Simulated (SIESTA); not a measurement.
# A series of single points on Pd

System: Pd (1 atom in the cell).
Method: Kohn-Sham DFT of a periodic cell, PBE, PseudoDojo 0.4 standard, converted to PSML, no spin polarisation (SIESTA 5.4.2).

The 7 runs differ only in the geometry, by an even scaling of the cell at fixed fractional positions. The structure derives from a Materials Project entry.

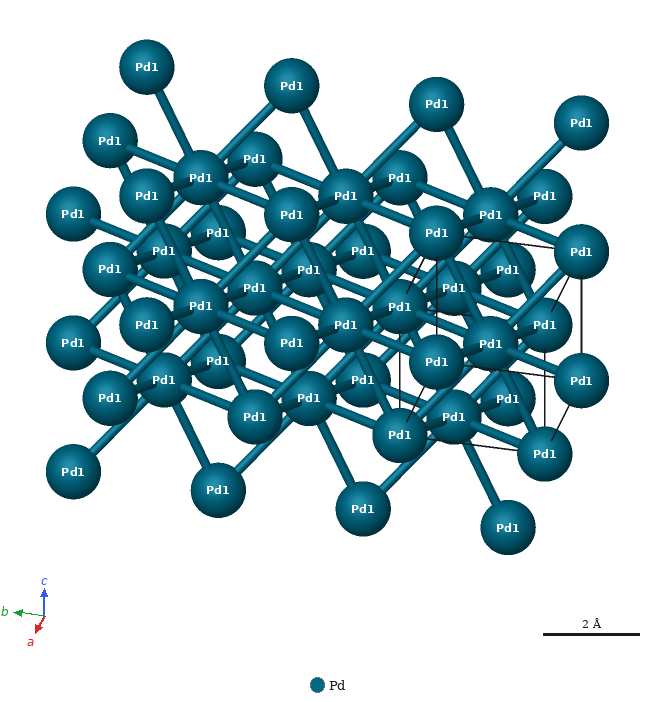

Figure 1. The structure of run 4 (ball-and-stick view of the cell 2 times as large as that of the calculation, set on its symmetry axes, repeated 2 × 3 × 2, seen at an oblique angle; atoms are numbered from 1 in the order of the input).

## The input of run 4
```
SystemName                      Pd
SystemLabel                     Pd
NumberOfSpecies                 1
NumberOfAtoms                   1
%block ChemicalSpeciesLabel
  1  46 Pd
%endblock ChemicalSpeciesLabel
%include structure.fdf

%block kgrid.MonkhorstPack
   12   0   0  0.0
    0  12   0  0.0
    0   0  12  0.0
%endblock kgrid.MonkhorstPack
XC.Functional                   GGA
XC.Authors                      PBE
PAO.BasisSize                   DZP
PAO.EnergyShift                 0.003 Ry
Mesh.Cutoff                     800 Ry
OccupationFunction              FD
ElectronicTemperature           0.05 eV
MaxSCFIterations                120
SCF.MustConverge                false
SCF.Mixer.Method                Pulay
SCF.Mixer.Weight                0.25
SCF.Mixer.History               8
SCF.DM.Tolerance                5.0e-05
SCF.H.Tolerance                 1.0e-03 eV
WriteForces                     true
Charge.Mulliken                 end
%block PAO.Basis
  Pd 5
  n=4 0 2
    2.822 0.000
  n=5 0 2
    8.721 0.000
  n=4 1 2
    3.234 0.000
  n=5 1 1
    8.721
  n=4 2 2
    5.877 0.000
%endblock PAO.Basis
```

## File structure.fdf of run 4
```
LatticeConstant                 1.0 Ang
%block LatticeVectors
    -1.5722810000     1.5722810000     1.5722810000
     1.5722810000    -1.5722810000     1.5722810000
     1.5722810000     1.5722810000    -1.5722810000
%endblock LatticeVectors
AtomicCoordinatesFormat         Fractional
%block AtomicCoordinatesAndAtomicSpecies
     0.0000000000     0.0000000000     0.0000000000  1  Pd
%endblock AtomicCoordinatesAndAtomicSpecies
```

Command:
```bash
siesta Pd.fdf > Pd.out 2>&1
```

Run 2 differs from it as follows:
```diff
-    -1.5722810000     1.5722810000     1.5722810000
-     1.5722810000    -1.5722810000     1.5722810000
-     1.5722810000     1.5722810000    -1.5722810000
+    -1.5510313546     1.5510313546     1.5510313546
+     1.5510313546    -1.5510313546     1.5510313546
+     1.5510313546     1.5510313546    -1.5510313546
```

## Results, with one run withheld

| run | volume per atom (Å³) | free energy per atom, from the lowest run given (meV) | pressure (GPa) |
| --- | --- | --- | --- |
| 1 | 14.614 | 29.85 | 11.16 |
| 2 | 14.925 | ? | ? |
| 3 | 15.236 | 2.95 | 3.15 |
| 4 | 15.547 | 0.00 | −0.07 |
| 5 | 15.858 | 3.09 | −3.03 |
| 6 | 16.169 | 11.50 | −5.56 |
| 7 | 16.480 | 24.44 | −7.69 |

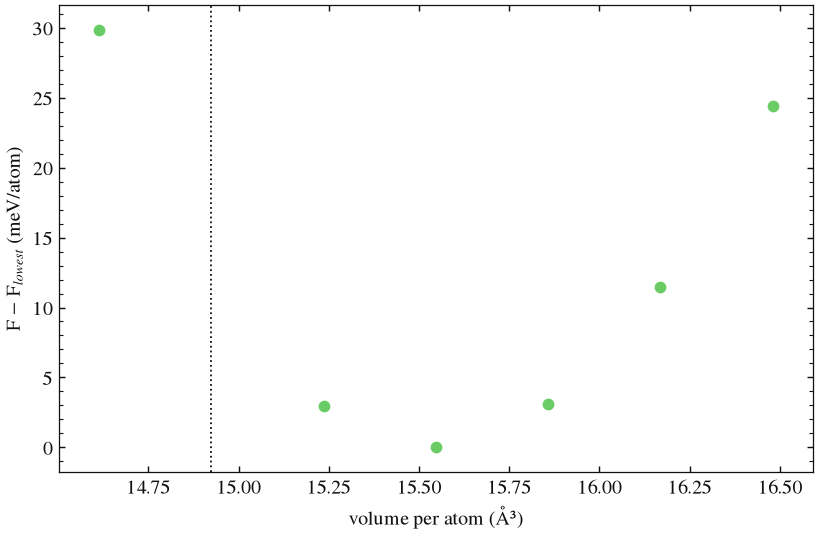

Figure 2. Free energy per atom of the runs given; the dotted line marks run 2.

Estimate the energy of run 2 from the others.

A cubic polynomial in V^(−2/3) (the Birch–Murnaghan form), fitted to the 6 runs given, misses them by at most 0.04 meV per atom. With x = V^(−2/3) − 0.15996 Å⁻², it reads F = 0.30511 − 847.29 x + 6.4665e+05 x² + 2.4258e+06 x³ (meV per atom). At run 2 it gives 12.56 meV per atom, and the run itself gives 12.50. The slope of the fit gives a pressure −dF/dV of 6.86 GPa there, and the run prints 6.85 GPa. The fit has its minimum at 15.536 Å³ per atom, where V d²F/dV² gives 154 GPa: the bulk modulus at this level, since symmetry fixes the shape and the positions.

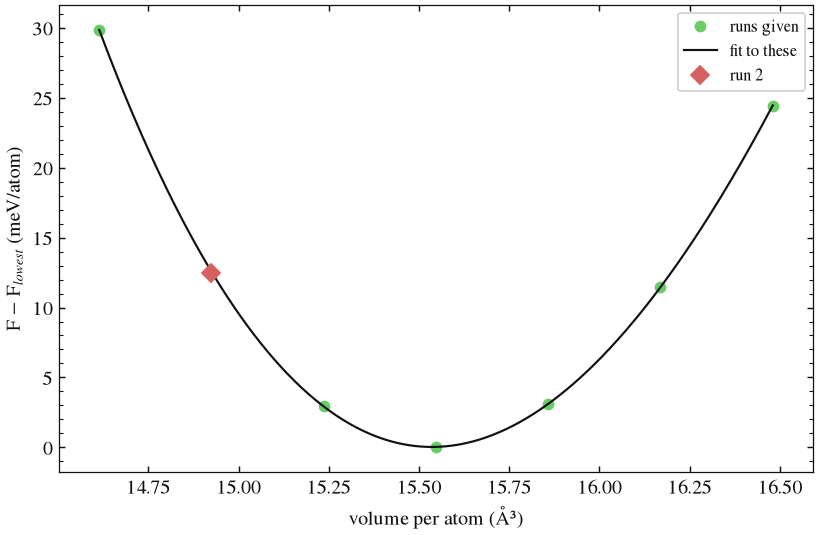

Figure 3. The fit and the withheld run.

## Some lines of the output (run 2)
```
[...]
outcell: Cell volume (Ang**3)        :     14.9253
stepf: Fermi-Dirac step function
siesta: Etot    =     -3686.244867
siesta: FreeEng =     -3686.254802
        iscf     Eharris(eV)        E_KS(eV)     FreeEng(eV)     dDmax    Ef(eV) dHmax(eV)
siesta: E_KS(eV) =            -3686.3459
siesta: E_KS - E_eggbox =     -3686.3459
siesta: Etot    =     -3686.345901
siesta: FreeEng =     -3686.355672
siesta:         Fermi =      -7.414431
siesta: Cell volume =         14.925254 Ang**3
    Orbital volume contribution        =           1.442402 eV
```

Notes: Points of doubt noted for this run: mulliken charges mean little with such far-reaching orbitals. With a small basis of atomic orbitals these values can differ much from converged plane-wave results.

Run times: 7 timed runs behind this (PBE single point) took 35 to 42 s of wall time each (median 36 s), on one thread of Arm Neoverse V1. The hosts were shared with other jobs, which can slow a run.
